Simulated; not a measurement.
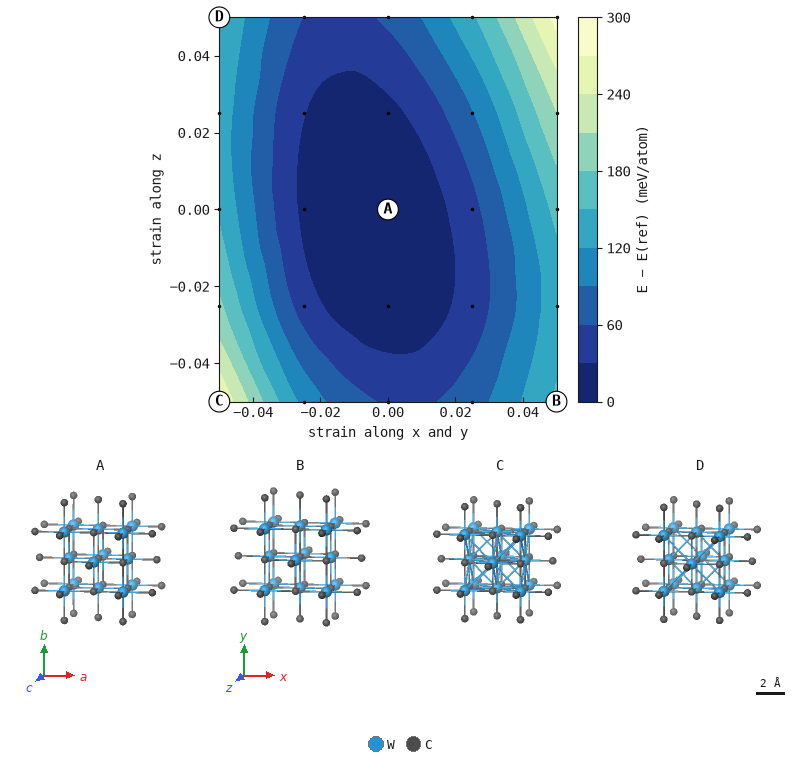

Energy scan for crystalline WC (Fm-3m), in which the cell is strained equally along x and y and separately along z, with the atoms kept at their fractional coordinates. x, y and z are the Cartesian axes of the input. The map is interpolated between the computed points (dots). The lettered frames are marked on it. The picture is a ball-and-stick view of the conventional cell (4 times the calculation's cell), seen along the c axis, with a slight tilt. Lengths and directions refer to the drawn axes.

Theory: DFT r2SCAN, scalar-relativistic, plane waves, PAW. Settings: plane-wave cutoff 500 eV; k-point mesh 18 × 18 × 18; occupations gaussian; smearing width 0.15 eV; no spin polarisation. Energies (free energies at the smearing named) are counted from the cell as listed in its source, which wasn't relaxed.

**Where is the lowest point of the map, and what else does it tell?**

In pairs of (strain along x and y; strain along z): the lowest computed point lies at (0.000, 0.000) (0.0 meV/atom), the highest at (0.050, 0.050) (279.8 meV/atom). The valley is tilted: raising the in-plane strain is made harder by raising the strain along z. Over the ranges scanned the energy rises more along the first axis, the in-plane strain. The pressure runs from −43.3 GPa at (0.050, 0.050) to 71.8 GPa at (−0.050, −0.050). The frames lie at A (0.000, 0.000): 0.0 meV/atom, B (0.050, −0.050): 153.8 meV/atom, C (−0.050, −0.050): 266.3 meV/atom, D (−0.050, 0.050): 149.4 meV/atom.

The computed points:

Rows: strain along x and y; columns: strain along z; values in meV/atom.

```csv
,−0.050,−0.025,0.000,0.025,0.050
−0.050,266.3,185.6,146.1,137.0,149.4
−0.025,112.2,47.1,24.2,31.1,59.3
0.000,57.1,8.2,0.0,22.4,65.5
0.025,77.4,44.5,51.4,87.7,145.2
0.050,153.8,136.8,158.6,209.1,279.8
```

Timing: 25 of the runs behind this (r2SCAN single point; inputs of 2 atoms) took 5.7 to 21 s of wall time each (median 15 s), on one thread of AMD EPYC 7R43 (Zen 3) or Intel Xeon at 2.7 GHz. Launch command: `dft run input.yaml --threads 1 --pin off --max-ram 2560MiB --backend cpu --events-out ev --progress --plain --runs-dir out`. The hosts were shared with other jobs. The program was a development build.
